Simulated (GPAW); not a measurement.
# ZrSe2 (P-3m1) in GPAW: notebook

One crystal, ZrSe2, is run at these levels: BLYP, LDA; tasks: band structure.

Program: GPAW 26.7.0. These are calculated values, not measurements. Logs are shortened: lines on timing, memory, paths and dates and some standing lists are left out, and cuts for length are marked. The log counts tension as positive stress, the text compression.

**Experimental background.**

“Stress-Tuned Optical Transitions in Layered 1T-MX2 (M= Hf, Zr, Sn; X= S, Se) Crystals”, 2022, arxiv:2210.12074 quotes, for a bulk crystal of ZrSe2: band gap 1.2 eV (indirect).

How close the calculation comes is told below.

### 1 The crystal as given

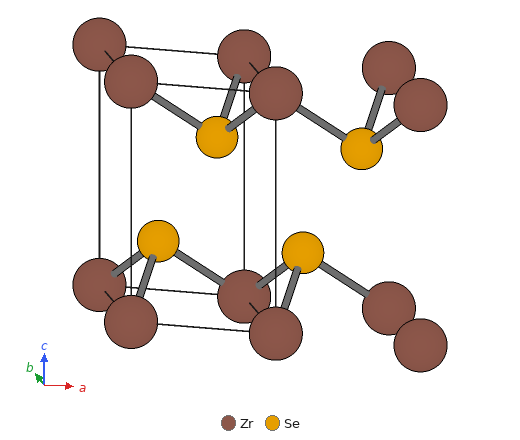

The structure, seen slightly off an axis (zirconium brown, selenium amber).

### 2 Band structure, BLYP

run.py

```python
from ase.dft.bandgap import bandgap
from ase.io import read, write
from ase.units import GPa
from gpaw import GPAW, PW, setup_paths

setup_paths.insert(0, '.')

atoms = read('ZrSe2.xyz')

calc = GPAW(mode=PW(600),
            xc='BLYP',
            kpts={'size': (8, 8, 5), 'gamma': True},
            occupations={'name': 'fermi-dirac', 'width': 0.05},
            nbands=24,
            convergence={'density': 1e-05, 'energy': 1e-05},
            eigensolver='davidson',
            maxiter=150,
            txt='gpaw.txt')
atoms.calc = calc
energy = atoms.get_potential_energy()
forces = atoms.get_forces()
stress = atoms.get_stress()
calc.write('gs.gpw')
write('result.traj', atoms)
print(f'Energy: {energy:.6f} eV')
print('Forces (eV/A):')
print(forces.round(4))
print('Stress (GPa):', (stress / GPa).round(3))
print('Fermi level:', round(calc.get_fermi_level(), 4), 'eV')
print(f'Gap: {bandgap(calc)[0]:.4f} eV, direct: {bandgap(calc, direct=True)[0]:.4f} eV')

path = atoms.cell.bandpath('GMKGALHA,LM,KH', npoints=100, eps=1e-4)
bs_calc = calc.fixed_density(kpts=path, symmetry='off', nbands=39,
                             convergence={'bands': 'CBM+6.0', 'eigenstates': 1e-6}, txt='bands.txt')
bs = bs_calc.band_structure()
bs.write('bs.json')
print(f'Gap on the path: {bandgap(bs_calc)[0]:.4f} eV')
```

ZrSe2.xyz

```xyz
3
Lattice="3.7980000000 0.0000000000 0.0000000000 -1.8990000000 3.2891644836 0.0000000000 0.0000000000 0.0000000000 6.1920000000" Properties=species:S:1:pos:R:3 pbc="T T T"
Zr     0.0000000000      0.0000000000      0.0000000000
Se     1.8990000002      1.0963881611      4.6440000000
Se    -0.0000000002      2.1927763225      1.5480000000
```

Potentials or basis: PAW data sets generated in the run's folder for this functional, pw.

On the command line:

```bash
$ gpaw-setup -f BLYP Se Zr
$ OMP_NUM_THREADS=1 python run.py
```

gpaw.txt:

```text
__  _  _
 | _ |_)|_||  |
 |__||  | ||/\| - 26.7.0

Input parameters:
  mode=PW(ecut=600.0),
  convergence={'density': 1e-05, 'energy': 1e-05},
  eigensolver=Davidson(niter=2),
  kpts=MonkhorstPack(size=(8, 8, 5), gamma=True),
  maxiter=150,
  nbands=24,
  occupations=Occupations(name='fermi-dirac', width=0.05),
  xc=XC(name='BLYP')

Diagonalizing LCAO Hamiltonian
Converting LCAO to pw mode

            Se

        Se

       Zr

Atoms  # Å, Bohr magnetons
|   | symbol |         x |        y |        z |    initial magnetic moments |
|---|--------|-----------|----------|----------|-----------------------------|
| 0 |     Zr |  0.000000 | 0.000000 | 0.000000 | ( 0.0000,  0.0000,  0.0000) |
| 1 |     Se |  1.899000 | 1.096388 | 4.644000 | ( 0.0000,  0.0000,  0.0000) |
| 2 |     Se | -0.000000 | 2.192776 | 1.548000 | ( 0.0000,  0.0000,  0.0000) |

Unit cell  # Å
| periodic |         x |        y |        z |  lengths |     angles |
|----------|-----------|----------|----------|----------|------------|
|      yes |  3.798000 | 0.000000 | 0.000000 | 3.798000 |  90.000000 |
|      yes | -1.899000 | 3.289164 | 0.000000 | 3.798000 |  90.000000 |
|      yes |  0.000000 | 0.000000 | 6.192000 | 6.192000 | 120.000000 |

Number of symmetries: 12
Symmetry operations  # r_c * U_cc + t_c -> r_c
|    | kind |            matrix            |
|----|------|------------------------------|
|  0 |  σ   |  1, 1, 0,  0,-1, 0,  0, 0, 1 |
|  1 |  S6  |  1, 1, 0, -1, 0, 0,  0, 0,-1 |
|  2 |  E   |  1, 0, 0,  0, 1, 0,  0, 0, 1 |
|  3 |  C2  |  1, 0, 0, -1,-1, 0,  0, 0,-1 |
|  4 |  C2  |  0, 1, 0,  1, 0, 0,  0, 0,-1 |
|  5 |  C3  |  0, 1, 0, -1,-1, 0,  0, 0, 1 |
|  6 |  S6  |  0,-1, 0,  1, 1, 0,  0, 0,-1 |
|  7 |  σ   |  0,-1, 0, -1, 0, 0,  0, 0, 1 |
|  8 |  σ   | -1, 0, 0,  1, 1, 0,  0, 0, 1 |
|  9 |  i   | -1, 0, 0,  0,-1, 0,  0, 0,-1 |
| 10 |  C3  | -1,-1, 0,  1, 0, 0,  0, 0, 1 |
| 11 |  C2  | -1,-1, 0,  0, 1, 0,  0, 0,-1 |

BZ-sampling:
  Number of BZ points: 320
  Number of IBZ points: 40

  Monkhorst-Pack size: [8, 8, 5]
  Monkhorst-Pack shift: [0.0625, 0.0625, 0.0]

K-points  # in reciprocal-cell coordinates
|     |                                coordinates |     weight |
|-----|--------------------------------------------|------------|
|   0 | (  0.00000000,   0.00000000,   0.00000000) | 0.00312500 |
|   1 | (  0.00000000,   0.00000000,   0.20000000) | 0.00625000 |
|   2 | (  0.00000000,   0.00000000,   0.40000000) | 0.00625000 |
|   3 | (  0.12500000,   0.00000000,  -0.40000000) | 0.01875000 |
|   4 | (  0.12500000,   0.00000000,  -0.20000000) | 0.01875000 |
|   5 | (  0.12500000,   0.00000000,   0.00000000) | 0.01875000 |
|   6 | (  0.12500000,   0.00000000,   0.20000000) | 0.01875000 |
|   7 | (  0.12500000,   0.00000000,   0.40000000) | 0.01875000 |
|   8 | (  0.25000000,  -0.12500000,   0.00000000) | 0.01875000 |
|   9 | (  0.25000000,  -0.12500000,   0.20000000) | 0.03750000 |
| ... |                                            |            |
|  39 | (  0.50000000,   0.50000000,   0.40000000) | 0.01875000 |

Plane wave coefficients: 2611
Cutoff: 600.0 eV

Spin-components: 1 (collinear spins)
Bands:           24
Projectors:      16
Spin-degeneracy: 2
Datatype:        complex128

Parallelization:
  kpt:    1
  domain: 1
  band:   1

Density:
  Valence electrons: 24.0
  Components: 1
  Grid points: [24 24 35]
  Charge: 0.0  # |e|

Potential:
  Grid points: [24 24 35]

species:
  Zr:
    name:    Zirconium
    Z:       40.0
    valence: 12
    core:    28
    charge:  0.0  # [|e|]
    compensation charges:
      type: gauss
      rc: 0.40  # [Å]
      lmax: 2
    cutoffs:
      filter: 2.39  # [Å]
      core: 1.59  # [Å]
    projectors
    | kind |    occ | energy [eV] | rcut [Å] |
    |------|--------|-------------|----------|
    |   4s |  2.000 |     -54.268 |    1.323 |
    |   5s |  2.000 |      -4.299 |    1.323 |
    |   4p |  6.000 |     -32.236 |    1.334 |
    |   5p |  0.000 |      -1.344 |    1.334 |
    |   4d |  2.000 |      -3.427 |    1.244 |
    |    d |        |      23.785 |    1.244 |

    Using partial waves for Zr as LCAO basis

  Se:
    name:    Selenium
    Z:       34.0
    valence: 6
    core:    28
    charge:  0.0  # [|e|]
    compensation charges:
      type: gauss
      rc: 0.27  # [Å]
      lmax: 2
    cutoffs:
      filter: 1.77  # [Å]
      core: 2.67  # [Å]
    projectors
    | kind |    occ | energy [eV] | rcut [Å] |
    |------|--------|-------------|----------|
    |   4s |  2.000 |     -17.183 |    0.847 |
    |   4p |  4.000 |      -6.370 |    1.005 |
    |    s |        |      10.028 |    0.847 |
    |    p |        |      20.842 |    1.005 |
    |    d |        |       0.000 |    0.847 |

    Using partial waves for Se as LCAO basis

Reference energy: -230137.745863  # eV

eigensolver:
  Davidson
  Converge bands: occupied
  niter=2

density mixing:
  MSR1-Mixer
  Pratt-step length: 0.05
  Maximum mixing coefficient: 0.75
  Old densities: 10
  SVD Regularization: 0.005
  Good broyden scale: 1.0
  Trust region scale: 1.0
  Backstep threshold: 4.0
  History deletion threshold: 6.0
  Fourier metric: weight=20.0, sigma=0.015

occupation numbers:
  Fermi-Dirac:
    width: 0.0500  # eV

poisson solver:
  ecut: 4800.0  # eV

xc functional:
  name: BLYP with 2 nearest neighbor stencil

convergence criteria:
- Maximum integral of absolute [dens]ity change: 1e-05 electrons / valence electron
- Maximum [total energy] change in last 3 cyles: 1e-05 eV / valence electron
- Maximum integral of absolute [eigenst]ate change: 4e-08 eV^2 / valence electron
maximum number of iterations: 150

SCF iterations
|iter     | |      energy | eigst |  dens |
|---------|-|-------------|-------|-------|
|iter:   1| |  -16.832270 | +0.07 |       |
|iter:   2| |  -16.726212 | -1.04 | -1.04 |
|iter:   3| |  -16.400445 | -1.35 | -1.08 |
|iter:   4| |  -16.372675 | -2.03 | -1.52 |
|iter:   5| |  -16.372780 | -3.28 | -1.89 |
|iter:   6| |  -16.372230 | -3.70 | -2.07 |
|iter:   7| |  -16.372249 | -4.63 | -3.18 |
|iter:   8| |  -16.372259c| -5.57 | -3.55 |
|iter:   9| |  -16.372259c| -6.37 | -4.35 |
|iter:  10| |  -16.372259c| -7.05 | -4.94 |
|iter:  11| |  -16.372259c| -7.64c| -5.48c|

Converged in 11 steps
Energy contributions relative to reference atoms: (reference = -230137.745863)

Energy contributions:
  Kinetic:          34.455199
  Coulomb:         -35.454149
  Zero:              0.381233
  External:          0.000000
  Xc:              -15.754426
  Entropy:          -0.000232
  Spinorbit:         0.000000
  ----------------------------
  Free energy:     -16.372375
  Extrapolated:    -16.372259

dipole moment: (-6.924376, -11.993372, -22.578061)  # |e|*Ang

Fermi level: 6.214
Eigenvalues  # (at kpt = [0.000, 0.000, 0.000])
| band index |      eig [eV] | occ [0-2] |
|------------|---------------|-----------|
|          0 |       -43.590 |     2.000 |
|        ... |               |           |
|          4 |        -7.212 |     2.000 |
|          5 |        -5.994 |     2.000 |
|          6 |         1.428 |     2.000 |
|          7 |         3.287 |     2.000 |
|          8 |         3.287 |     2.000 |
|          9 |         5.936 |     1.992 |
[... 8 lines left out ...]
|         18 |        11.352 |     0.000 |
|         19 |        15.126 |     0.000 |
|        ... |               |           |
|         23 |        19.109 |     0.000 |

Gap: 0.470 eV
Transition (v -> c):
  (s=0, k=0, n=11, [0.00, 0.00, 0.00]) -> (s=0, k=39, n=12, [0.50, 0.50, 0.40])
Direct/indirect transitions are different
Direct gap: 1.065 eV
Transition at: (s=0, k=0, n=11, [0.00, 0.00, 0.00])

Forces  # eV/Ang
|        x |        y |        z |
|----------|----------|----------|
| -0.00000 |  0.00000 |  0.00000 |  # Zr   0
|  0.00000 |  0.00000 | -0.41497 |  # Se   1
| -0.00000 | -0.00000 |  0.41497 |  # Se   2

Stress tensor  # eV/Ang^3
|         x |         y |         z |
|-----------|-----------|-----------|
| -0.032424 |  0.000000 |  0.000000 |
|  0.000000 | -0.032424 | -0.000000 |
|  0.000000 | -0.000000 | -0.034262 |

# Writing to gs.gpw (mode='')
```

Wall time 2.8 min (1 thread of Arm Neoverse V1, shared host); peak memory 0.45 GiB.

What came out:

```yaml
Free_energy: -16.3724 eV
Pressure: 5.3 GPa
Largest_force: 0.415 eV/Å
Band_gap_on_the_k_mesh: 0.47 eV, indirect (least direct gap 1.06 eV)
Band_gap_along_the_path: 0.43 eV, indirect (least direct gap 1.06 eV)
```

Forces on the atoms (eV/Å):
```
Zr   0.000  0.000  0.000
Se   0.000  0.000 -0.415
Se   0.000  0.000  0.415
```

Stress tensor (GPa, compression positive):
```
5.19 0.00 0.00
0.00 5.19 0.00
0.00 0.00 5.49
```

Levels at the corners of the path, in eV from the valence-band top:
| point | band 8 | band 9 | band 10 | band 11 | band 12 | band 13 | band 14 | band 15 | band 16 | band 17 |
| --- | --- | --- | --- | --- | --- | --- | --- | --- | --- | --- |
| Γ | -2.71 | -2.71 | -0.06 | -0.06 | 0.00 | 1.06 | 1.06 | 1.60 | 4.30 | 4.30 |
| M | -2.84 | -2.62 | -2.50 | -2.08 | -1.33 | 0.62 | 2.47 | 2.82 | 4.83 | 5.00 |
| K | -3.47 | -3.47 | -2.26 | -2.26 | -1.70 | 1.71 | 2.58 | 2.58 | 4.05 | 4.05 |
| Γ | -2.71 | -2.71 | -0.06 | -0.06 | 0.00 | 1.06 | 1.06 | 1.60 | 4.30 | 4.30 |
| A | -2.67 | -2.67 | -2.03 | -0.23 | -0.23 | 1.03 | 1.04 | 1.99 | 4.68 | 4.68 |
| L | -3.49 | -2.67 | -2.49 | -1.03 | -0.94 | 0.43 | 2.46 | 2.80 | 4.45 | 5.26 |
| H | -3.61 | -3.29 | -2.29 | -1.99 | -1.99 | 1.77 | 2.21 | 2.21 | 4.83 | 4.83 |
| A | -2.67 | -2.67 | -2.03 | -0.23 | -0.23 | 1.03 | 1.04 | 1.99 | 4.68 | 4.68 |
| L | -3.49 | -2.67 | -2.49 | -1.03 | -0.94 | 0.43 | 2.46 | 2.80 | 4.45 | 5.26 |
| M | -2.84 | -2.62 | -2.50 | -2.08 | -1.33 | 0.62 | 2.47 | 2.82 | 4.83 | 5.00 |
| K | -3.47 | -3.47 | -2.26 | -2.26 | -1.70 | 1.71 | 2.58 | 2.58 | 4.05 | 4.05 |
| H | -3.61 | -3.29 | -2.29 | -1.99 | -1.99 | 1.77 | 2.21 | 2.21 | 4.83 | 4.83 |

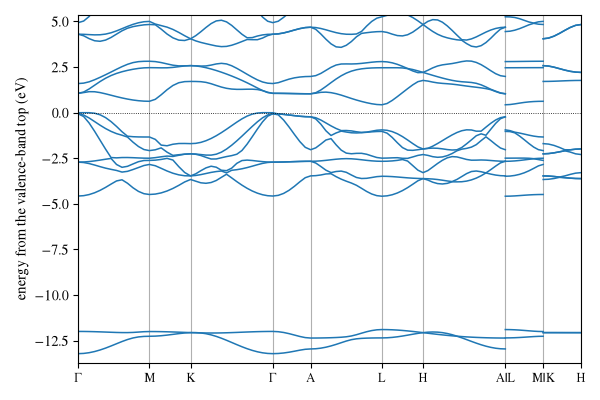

Bands along the path. Deeper bands lie below the picture.

Caveat: this functional lacks dispersion, which binds the layers, so pressure and spacing across them come out too large.

### 3 Band structure, LDA, spin-orbit coupling, no magnetisation

Edit run.py of step 2 so:

```diff
@@ -1 +1,2 @@
+import numpy as np
 from ase.dft.bandgap import bandgap
@@ -3,5 +4,4 @@
 from ase.units import GPa
-from gpaw import GPAW, PW, setup_paths
-
-setup_paths.insert(0, '.')
+from gpaw import GPAW, PW
+from gpaw.spinorbit import soc_eigenstates
 
@@ -10,4 +10,4 @@
 calc = GPAW(mode=PW(600),
-            xc='BLYP',
-            kpts={'size': (8, 8, 5), 'gamma': True},
+            xc='LDA',
+            kpts={'size': (6, 6, 3), 'gamma': True},
             occupations={'name': 'fermi-dirac', 'width': 0.05},
@@ -15,3 +15,2 @@
             convergence={'density': 1e-05, 'energy': 1e-05},
-            eigensolver='davidson',
             maxiter=150,
@@ -37 +36,7 @@
 print(f'Gap on the path: {bandgap(bs_calc)[0]:.4f} eV')
+
+soc = soc_eigenstates(bs_calc, theta=90, phi=0)
+np.savetxt('soc_bands.dat', soc.eigenvalues(), fmt='%.4f')
+mesh = soc_eigenstates('gs.gpw', theta=90, phi=0)
+np.savetxt('soc_mesh.dat', mesh.eigenvalues(), fmt='%.4f')
+print('Fermi level with spin-orbit coupling:', round(mesh.fermi_level, 4), 'eV')
```

ZrSe2.xyz is that of step 2.

Potentials or basis: the program's PAW data sets (release 1.2.1) made for this functional, pw.

On the command line:

```bash
$ OMP_NUM_THREADS=1 python run.py
```

Wall time 2.2 min (1 thread of Arm Neoverse V1, shared host); peak memory 0.46 GiB.

The run converged. Its results:

```
Free energy             : -20.5138 eV
Pressure                : -3.4 GPa
Largest force           : 0.128 eV/Å
Band gap on the k mesh  : 0.22 eV, indirect (least direct gap 0.81 eV)
Band gap along the path : 0.14 eV, indirect (least direct gap 0.81 eV)
```

Forces on the atoms (eV/Å):
```
Zr   0.000  0.000  0.000
Se   0.000  0.000  0.128
Se   0.000  0.000 -0.128
```

Stress tensor (GPa, compression positive):
```
-3.91  0.00  0.00
 0.00 -3.91  0.00
 0.00  0.00 -2.26
```

Levels at the corners of the path, in eV from the valence-band top:
```tsv
point	band 20	band 21	band 22	band 23	band 24	band 25	band 26	band 27	band 28	band 29
Γ	-0.53	-0.03	-0.03	0.00	0.00	0.81	0.81	0.82	0.82	1.34
M	-2.63	-2.32	-2.32	-1.49	-1.49	0.34	0.34	2.27	2.27	2.61
K	-2.49	-2.45	-2.45	-1.89	-1.89	1.44	1.44	2.33	2.33	2.43
Γ	-0.53	-0.03	-0.03	0.00	0.00	0.81	0.81	0.82	0.82	1.34
A	-2.30	-0.52	-0.52	-0.20	-0.20	0.78	0.78	0.79	0.79	1.72
L	-2.65	-1.33	-1.33	-0.99	-0.99	0.14	0.14	2.27	2.27	2.60
H	-2.54	-2.16	-2.16	-2.12	-2.12	1.51	1.51	1.92	1.92	2.02
A	-2.30	-0.52	-0.52	-0.20	-0.20	0.78	0.78	0.79	0.79	1.72
L	-2.65	-1.33	-1.33	-0.99	-0.99	0.14	0.14	2.27	2.27	2.60
M	-2.63	-2.32	-2.32	-1.49	-1.49	0.34	0.34	2.27	2.27	2.61
K	-2.49	-2.45	-2.45	-1.89	-1.89	1.44	1.44	2.33	2.33	2.43
H	-2.54	-2.16	-2.16	-2.12	-2.12	1.51	1.51	1.92	1.92	2.02
```

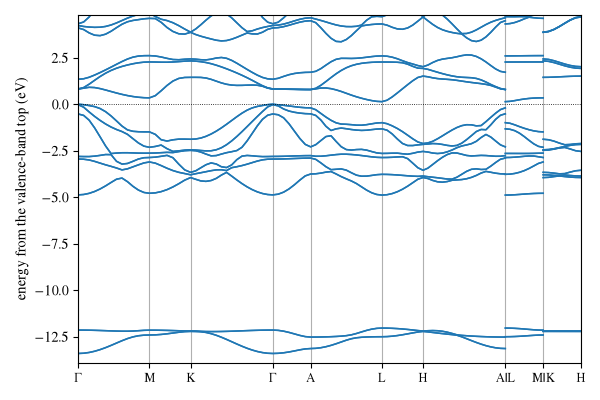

Bands along the path. Deeper bands lie below the picture.

Caveat: spin-orbit coupling was added after a scalar SCF, so levels and gaps hold it while energy, forces, pressure and moments don't; this program's spin-orbit splittings come out too wide for heavy elements; the mesh misses the band edges, which the band path finds closer together.

### 4 How close it comes

Step 2. Measured gap of ZrSe2: 1.2 eV (indirect; quoted in “Stress-Tuned Optical Transitions in Layered 1T-MX2 (M= Hf, Zr, Sn; X= S, Se) Crystals”, 2022, arxiv:2210.12074). This calculation gives 0.43 eV (-0.77 eV). Spin-orbit coupling on Se, Zr is left out. The value is that of BLYP, without temperature or zero-point motion. Semilocal functionals fall short of measured gaps as a rule.

Step 3. Measured gap of ZrSe2: 1.2 eV (indirect; quoted in “Stress-Tuned Optical Transitions in Layered 1T-MX2 (M= Hf, Zr, Sn; X= S, Se) Crystals”, 2022, arxiv:2210.12074). This calculation gives 0.14 eV (-1.06 eV). The value is that of LDA, without temperature or zero-point motion. Semilocal functionals fall short of measured gaps as a rule.
